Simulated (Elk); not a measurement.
# A series of single points on Ta

System: Ta (1 atom in the cell).
Method: Kohn-Sham DFT of a periodic cell, LDA, APW+lo converged, no spin polarisation (Elk 11.2.3 (patched build)).

The 7 runs differ only in the geometry, by an even scaling of the cell at fixed fractional positions. The structure derives from an entry of the Crystallography Open Database.

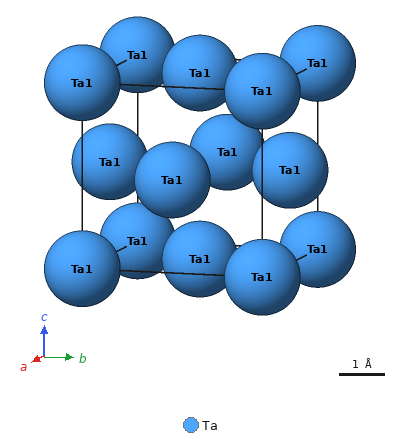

Figure 1. The structure of run 4 (spheres-only view of the cell 4 times as large as that of the calculation, set on its symmetry axes, seen slightly off an axis; atoms are numbered from 1 in the order of the input).

### Input of run 4
```
tasks
  0

xctype
  3

rgkmax
  10.0

gmaxvr
  20.0

lmaxapw
  10

lmaxo
  8

nrmtscf
  1.5

nxlo
  2

lorbcnd
  .true.

nempty
  8

epspot
  1e-06

epsengy
  1e-05

maxscl
  120

stype
  3

swidth
  0.001837466

tforce
  .true.

sppath
  './'

avec
  0.00000000000 3.98732212296 3.98732212296
  3.98732212296 0.00000000000 3.98732212296
  3.98732212296 3.98732212296 0.00000000000

atoms
  1
  'Ta.in'
  1
  0.0000000000 0.0000000000 0.0000000000   0.000 0.000 0.000

ngridk
  11 11 11
```

Command:
```bash
OMP_NUM_THREADS=2 elk
```

Run 3 differs from it as follows:
```diff
-  0.00000000000 3.98732212296 3.98732212296
-  3.98732212296 0.00000000000 3.98732212296
-  3.98732212296 3.98732212296 0.00000000000
+  0.00000000000 3.96056076550 3.96056076550
+  3.96056076550 0.00000000000 3.96056076550
+  3.96056076550 3.96056076550 0.00000000000
```

### Results, with one run withheld

| run | volume per atom (Å³) | free energy per atom, from the lowest run given (meV) |
| --- | --- | --- |
| 1 | 17.661 | 0.00 |
| 2 | 18.036 | 2.53 |
| 3 | 18.412 | ? |
| 4 | 18.788 | 34.97 |
| 5 | 19.164 | 63.41 |
| 6 | 19.539 | 98.90 |
| 7 | 19.915 | 140.90 |

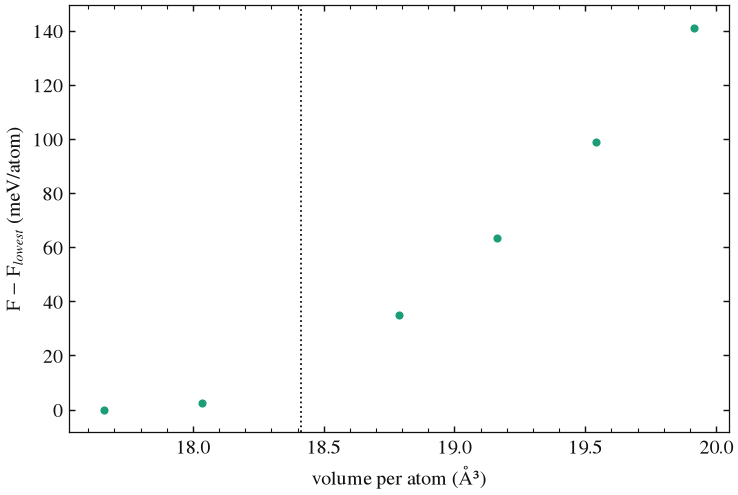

Figure 2. Free energy per atom of the runs given; the dotted line marks run 3.

What should run 3 give?

A cubic polynomial in V^(−2/3) (the Birch–Murnaghan form), fitted to the 6 runs given, misses them by at most 0.04 meV per atom. With x = V^(−2/3) − 0.14132 Å⁻², it reads F = 37.345 − 13463 x + 1.2166e+06 x² − 2.2682e+06 x³ (meV per atom). At run 3 it gives 14.45 meV per atom, and the run itself gives 14.44. The fit has its minimum at 17.753 Å³ per atom, where V d²F/dV² gives 204 GPa: the bulk modulus at this level, since symmetry fixes the shape and the positions.

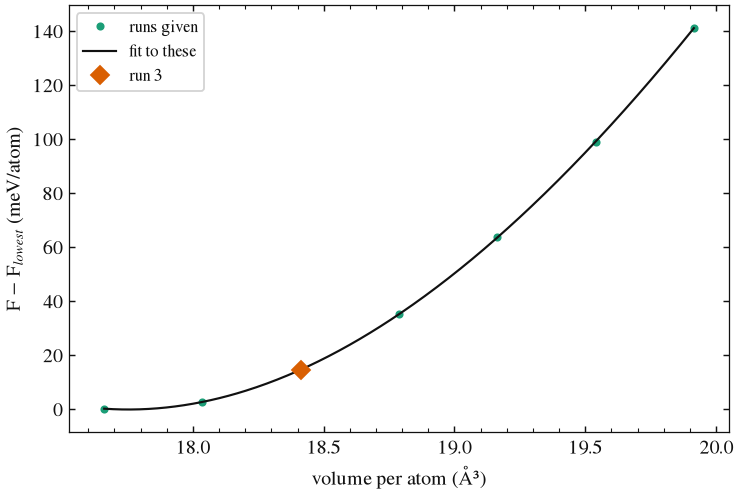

Figure 3. The fit and the withheld run.

### End of the output (run 3)
```
[...]
 electron-nuclear            :     -35953.161845950
 Hartree                     :      4660.0266466708
 Madelung                    :     -19502.655622623
 xc potential                :     -409.24319441956
 exchange                    :     -300.77608325421
 correlation                 :     -7.5428546749161
 electron entropic           :    -0.43989080616630E-03
 total energy                :     -15616.897045575



Charges :
 core                        :    46.00000000
 valence                     :    27.00000000
 interstitial                :    1.685776177
 muffin-tins (core leakage)
  species : 1 (Ta)
   atom 1                    :    71.31422382     ( -0.4619597220E-06)
 total in muffin-tins        :    71.31422382
 total calculated charge     :    73.00011802
 total charge                :    73.00000000
 error                       :   0.1180155294E-03

┌──────────────────────────────┐
│ Self-consistent loop stopped │
└──────────────────────────────┘

Wrote STATE.OUT

Forces :
 species :    1 (Ta)
  atom :    1
   Hellmann-Feynman          :     0.00000000   -0.00000000    0.00000000
   IBS                       :    -0.00000000    0.00000000   -0.00000000
   total force               :     0.00000000    0.00000000    0.00000000
   total magnitude           :     0.00000000
```

Notes: Spin–orbit coupling is left out, which matters for Ta.

Cost: 7 timed runs behind this (LDA equation of state) took 20 to 22 s of wall time each (median 21 s), on 2 threads of Arm Neoverse V1. The hosts were shared, so the times are rough.
